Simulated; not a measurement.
AlGa3N4

The calculation's input:

```
crystal:
  lattice:
    - [5.1897059282, 0.0, 5.5320303139]
    - [5.1974839529, 0.0, -5.5322870754]
    - [-5.1935949405, 6.3908402014, 0.0001283807]
  atoms:
    - { symbol: Al, position: [0.4589172107, 0.7916052511, 0.25] }
    - { symbol: Al, position: [0.7089172107, 0.0416052511, 0.75] }
    - { symbol: Al, position: [0.9589172107, 0.2916052511, 0.25] }
    - { symbol: Al, position: [0.2089172107, 0.5416052511, 0.75] }
    - { symbol: Ga, position: [0.5421605391, 0.2069698234, 0.25] }
    - { symbol: Ga, position: [0.7921605391, 0.4569698234, 0.75] }
    - { symbol: Ga, position: [0.0421605391, 0.7069698234, 0.25] }
    - { symbol: Ga, position: [0.2921605391, 0.9569698234, 0.75] }
    - { symbol: Ga, position: [0.6652455376, 0.8339471951, 0.0] }
    - { symbol: Ga, position: [0.9152455376, 0.0839471951, 0.5] }
    - { symbol: Ga, position: [0.1652455376, 0.3339471951, 0.0] }
    - { symbol: Ga, position: [0.4152455376, 0.5839471951, 0.5] }
    - { symbol: Ga, position: [0.5830182326, 0.4167884247, 0.0] }
    - { symbol: Ga, position: [0.8330182326, 0.6667884247, 0.5] }
    - { symbol: Ga, position: [0.0830182326, 0.9167884247, 0.0] }
    - { symbol: Ga, position: [0.3330182326, 0.1667884247, 0.5] }
    - { symbol: "N", position: [0.3552522845, 0.014055733, 0.25] }
    - { symbol: "N", position: [0.6052522845, 0.264055733, 0.75] }
    - { symbol: "N", position: [0.8552522845, 0.514055733, 0.25] }
    - { symbol: "N", position: [0.1052522845, 0.764055733, 0.75] }
    - { symbol: "N", position: [0.4711493984, 0.6458425242, 0.0] }
    - { symbol: "N", position: [0.7211493984, 0.8958425242, 0.5] }
    - { symbol: "N", position: [0.9711493984, 0.1458425242, 0.0] }
    - { symbol: "N", position: [0.2211493984, 0.3958425242, 0.5] }
    - { symbol: "N", position: [0.3931742131, 0.2270147375, 0.0] }
    - { symbol: "N", position: [0.6431742131, 0.4770147375, 0.5] }
    - { symbol: "N", position: [0.8931742131, 0.7270147375, 0.0] }
    - { symbol: "N", position: [0.1431742131, 0.9770147375, 0.5] }
    - { symbol: "N", position: [0.7748830892, 0.1075758161, 0.25] }
    - { symbol: "N", position: [0.0248830892, 0.3575758161, 0.75] }
    - { symbol: "N", position: [0.2748830892, 0.6075758161, 0.25] }
    - { symbol: "N", position: [0.5248830892, 0.8575758161, 0.75] }
basis:
  ecutwfc: 420
  xc_grid: 2
kpoints:
  mp_grid: { grid: [2, 2, 2], shift: [0.5, 0.5, 0.5] }
hamiltonian:
  xc: pbe
scf:
  occupations: { method: gaussian, width: 0.01 }
output:
  forces: true
  stress: true
  eigenvalues: true
  write_density: true
  write_potential: true
  elf: true
  volumetric_format: npy
```

Run with:

```sh
dft run input.yaml --threads 4 --pin off --max-ram 10240MiB --backend cpu --events-out ev --progress --plain --runs-dir out
```

Space group Pm; a cell that goes back to a database of computed crystals (as listed there, or changed since), not necessarily the ambient phase.

All numbers below come from DFT PBE, scalar-relativistic, plane waves, PAW.

Predict the valence pseudo-density and electron localisation function between the atoms.

Al–N (1.91 Å): ρ at the midpoint is about 0.68 e/Å³; the ELF peaks at about 0.90 between the atoms: a polar covalent bond.
Ga–N (1.96 Å): the density is about 0.73 e/Å³ at the midpoint; the ELF peaks at about 0.85 in the valence shell of N, 0.7 Å from its nucleus, and is about 0.45 at the midpoint.

Does the calculation give a band gap?

It is gapped, with a Kohn–Sham gap of 3.4 eV at the computed k-points (the band edges may lie off the mesh, which would make the gap smaller).

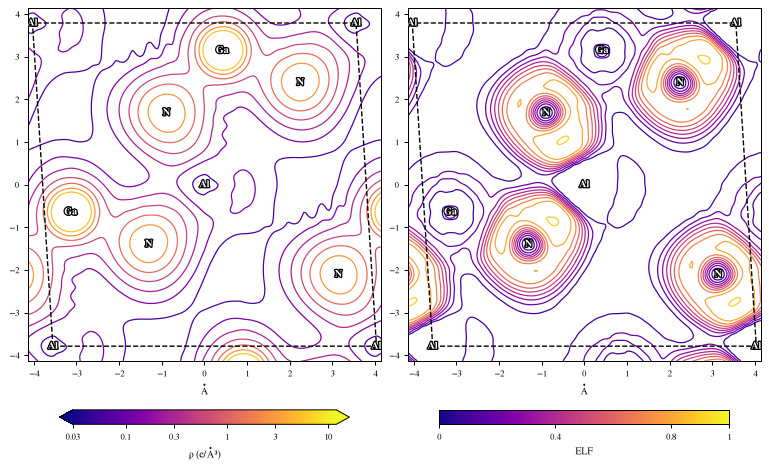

Computed valence pseudo-density and electron localisation function on the (001) plane of the calculation cell, in this order. 

The density is the valence pseudo-density of a PAW calculation; it isn't the true density close to the nuclei.

Time and hardware: a run of the PBE single point behind this (32 atoms in its input) took 6.3 s of wall time on 4 threads of AMD EPYC 7B13 (Zen 3), with a peak memory of 1.2 GiB. The host was shared, and the program was a development build.
